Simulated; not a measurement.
Input of the run:

```
crystal:
  lattice:
    - [-5.550933265, 5.550933265, 5.5417578762]
    - [5.550933265, -5.550933265, 5.5417578762]
    - [5.550933265, 5.550933265, -5.5417578762]
  atoms:
    - { symbol: Cs, position: [0.0006654567, 0.0006654567, 0.0] }
    - { symbol: Cs, position: [0.5006654567, 0.5006654567, 0.0] }
    - { symbol: Cs, position: [0.5006654567, 0.0006654567, 0.5] }
    - { symbol: Cs, position: [0.0006654567, 0.5006654567, 0.5] }
    - { symbol: Eu, position: [0.4990717809, 0.4990717809, 0.5], spin: 7.46 }
    - { symbol: Eu, position: [0.9990717809, 0.9990717809, 0.5], spin: 7.46 }
    - { symbol: Eu, position: [0.9990717809, 0.4990717809, 0.0], spin: 7.46 }
    - { symbol: Eu, position: [0.4990717809, 0.9990717809, 0.0], spin: 7.46 }
    - { symbol: Cl, position: [0.7488486752, 0.7488486752, 0.5] }
    - { symbol: Cl, position: [0.2488486752, 0.2488486752, 0.5] }
    - { symbol: Cl, position: [0.2488486752, 0.7488486752, 0.0] }
    - { symbol: Cl, position: [0.7488486752, 0.2488486752, 0.0] }
    - { symbol: Cl, position: [0.4972070436, 0.2472070436, 0.25] }
    - { symbol: Cl, position: [0.9972070436, 0.7472070436, 0.25] }
    - { symbol: Cl, position: [0.9972070436, 0.2472070436, 0.75] }
    - { symbol: Cl, position: [0.4972070436, 0.7472070436, 0.75] }
    - { symbol: Cl, position: [0.2472070436, 0.4972070436, 0.25] }
    - { symbol: Cl, position: [0.7472070436, 0.9972070436, 0.25] }
    - { symbol: Cl, position: [0.7472070436, 0.4972070436, 0.75] }
    - { symbol: Cl, position: [0.2472070436, 0.9972070436, 0.75] }
basis:
  ecutwfc: 420
  xc_grid: 2
kpoints:
  mp_grid: { grid: [2, 2, 2], shift: [0.5, 0.5, 0.5] }
hamiltonian:
  xc: pbesol
scf:
  occupations: { method: gaussian, width: 0.02 }
  lower_state_search: "off"
output:
  forces: true
  stress: true
  eigenvalues: true
  populations: true
  hubbard: { sites: [{ species: Eu, l: f }] }
  write_density: true
  write_potential: true
  elf: true
  volumetric_format: npy
magnetization:
  spin_polarized: true
```

Run as:
```bash
dft run input.yaml --threads 8 --pin off --max-ram 14336MiB --backend cpu --events-out ev --progress --plain --runs-dir out
```

How will the Eu f shell be filled?

Counting eigenvalues over 0.6 as filled, Eu has 7 filled f states (f⁷), 7 up and 0 down; the eigenvalues sum to 7.0.

The run may have settled in a state above the lowest, so this need not be the ground state. Spin-orbit coupling is left out, which matters for Eu. Open shells can settle in several states, and this one need not be the lowest.

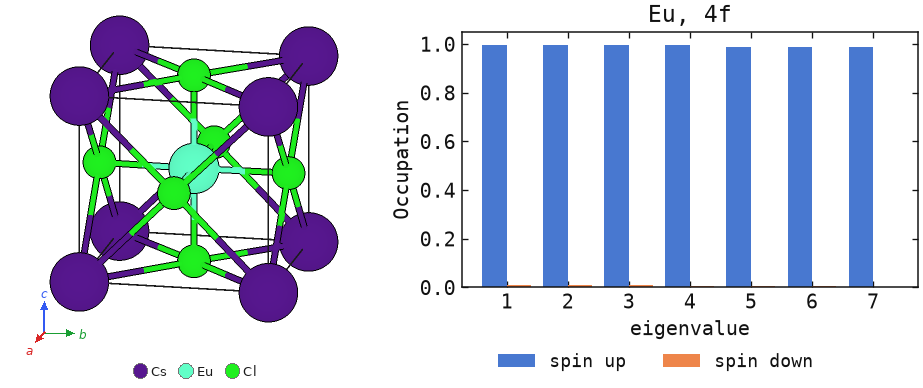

Eigenvalues of the local occupation matrix of the f shell (Löwdin-orthogonalised atomic projectors). The structure is drawn too.

Run time: the PBEsol single point behind this (20 atoms in its input) took 13 s of wall time on 8 threads of Intel Xeon 6975P-C (Granite Rapids), with a peak memory of 2.8 GiB. The host was shared, so the time is rough. The program was a development build.
